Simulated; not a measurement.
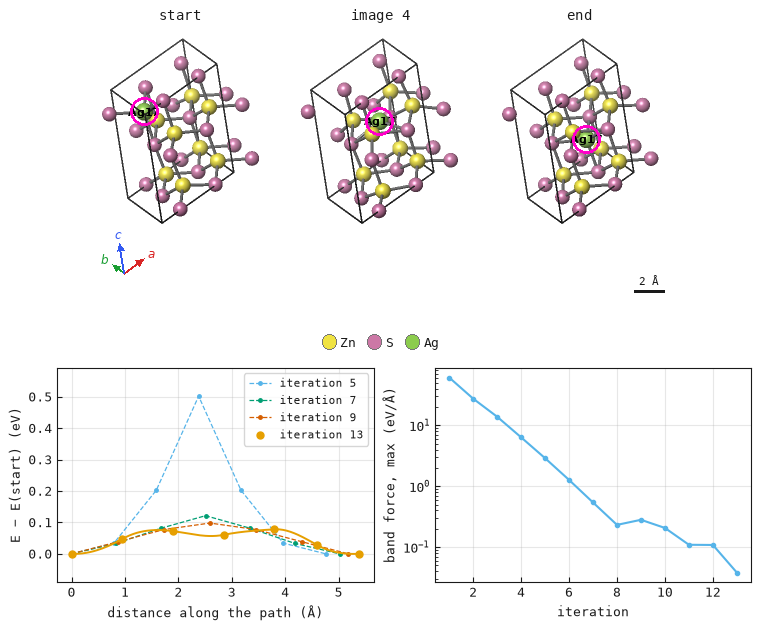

A search for the minimum-energy path of a defect cell of composition Zn8AgS8 (cell charge +1) (17 atoms in the cell) by the nudged elastic band. Images are numbered from 0 (start) to 6 (end). The plot follows the band through its iterations. A ball-and-stick model of the reduced simulation cell (origin moved), seen slightly off an axis. The moving atom is ringed, with any periodic copies. Lengths and directions refer to the drawn axes. Bonds to atoms that aren't drawn are left out.

The calculation used DFT PBE, scalar-relativistic, plane waves, PAW. Set-up: plane-wave cutoff 420 eV; k-point mesh 2 × 2 × 2; Gaussian smearing 0.02 eV; 5 movable images; climbing image.

Question: Did the band converge, and can the barrier be trusted?

Answer: The run is converged, with reservations. The band converged in 13 iterations. The largest component of the band force went from 61 to 0.038 eV/Å. The climbing image converged on the top of the path. Its curvatures weren't checked. The first iteration put the highest image at 17.823 eV. The barrier is about 0.078 eV in both directions, with image 4 at the top; the ends have the same energy. The profile has 2 maxima (images 2, 4) with a dip at image 3 (+0.060 eV), so the process runs in steps.

Limits of the set-up: the periodic images lie only 7.7 Å apart, so the values are limited by the cell's size; the cell is charged, on a uniform background, and energies carry no finite-size correction.

The run took 5.4 min on 4 threads of AMD EPYC 7B13 (Zen 3), on a shared host, peak memory 2.1 GiB.
